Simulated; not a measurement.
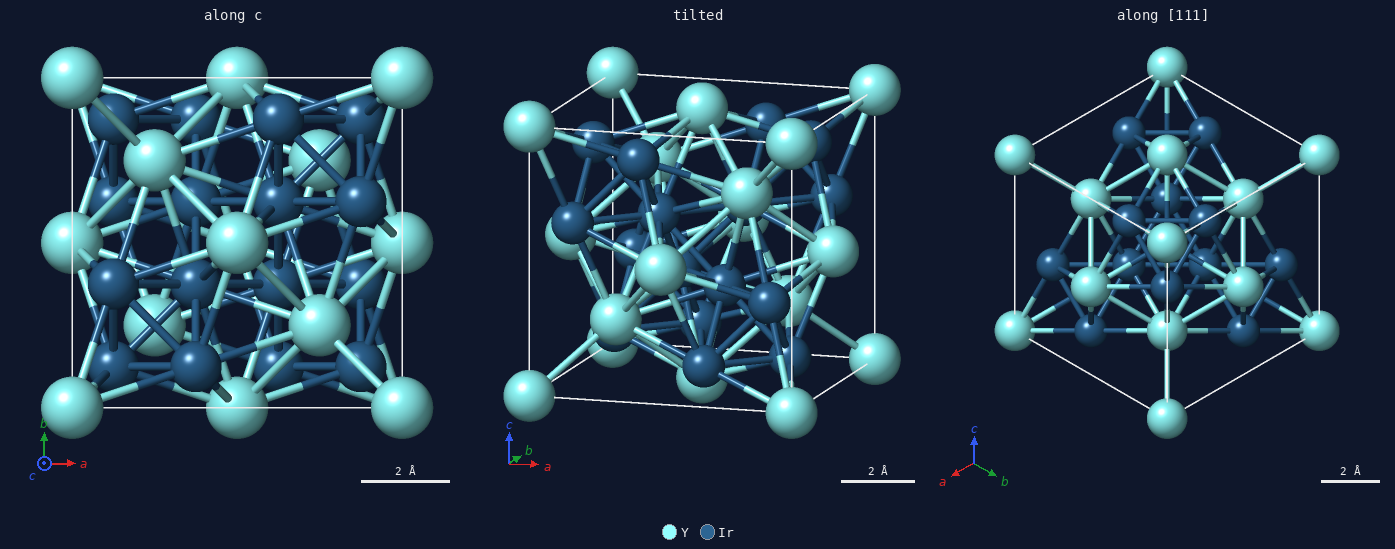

We look at a ball-and-stick model of the crystal along the c axis, slightly off an axis and along [111]. Atoms at the boundary of the conventional unit cell (the box) are drawn once for each face, edge or corner they touch.

Lattice: a = 7.55 Å, b = 7.55 Å, c = 7.55 Å, α = 90.00°, β = 90.00°, γ = 90.00°.

### Determine the stoichiometry.

YIr2. The cell holds 8 Y, 16 Ir, counting shared atoms by their share.

### What lattice type does the structure have?

Face-centred cubic.

### Give the space group.

Fd-3m (No. 227), with Y on 8a and Ir on 16d.

### To which structure type does it belong?

Cubic Laves phase (C15, MgCu₂ type).

### How do the bonded atoms link up through the crystal?

The bonds build a three-dimensional framework.

Provenance: a structure listed in the Materials Project. Earlier steps of the study may have refined or changed the cell and positions. A calculation with the program used it as input.

Time and hardware: the PBE single point behind this (6 atoms in its input) needed 2.4 s of wall time on one thread of Arm Neoverse V1, with a peak memory of 0.37 GiB. The host was shared, so the time is rough. The program was a development build.
